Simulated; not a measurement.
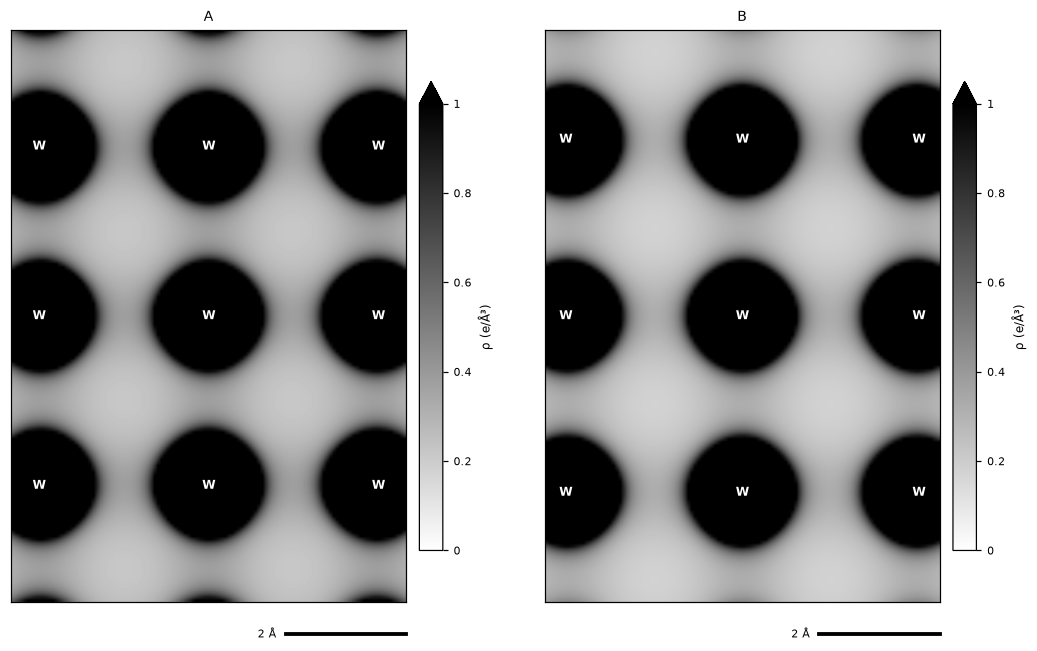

W. The valence charge density (pseudo) of two cells that differ in size, on the (101) plane of each (indices in the axes of the calculation cell), at one length scale and on one colour scale; one has 15.7 and the other 17.7 Å³ an atom.

All numbers below come from Kohn-Sham DFT of a periodic cell, PBE0, built-in PAW.

The larger cell:

```
W
1.0
     0.00000    2.06981    2.06981
     2.06981    0.00000    2.06981
     2.06981    2.06981    0.00000
W
1
Direct
  0.00000 0.00000 0.00000
```

The smaller cell: a = 2.812 Å, b = 2.812 Å, c = 2.812 Å, α = 60.00°, β = 60.00°, γ = 60.00°.

### Which panel shows the smaller cell, and what does the compression change?

Panel A is the smaller cell, by 11 % in volume. From the larger cell to the smaller, the shortest W–W contact goes from 2.93 to 2.81 Å, and the density at its midpoint from 0.32 to 0.38 e/Å³; the pressure goes from −23 to 11 GPa.

Of two timed runs behind this (PBE0 single point), the shorter needed 6.2 s of wall time and the longer 6.6 s, on 2 threads of AMD EPYC 7R43 (Zen 3). The hosts were shared, and the program was a development build.
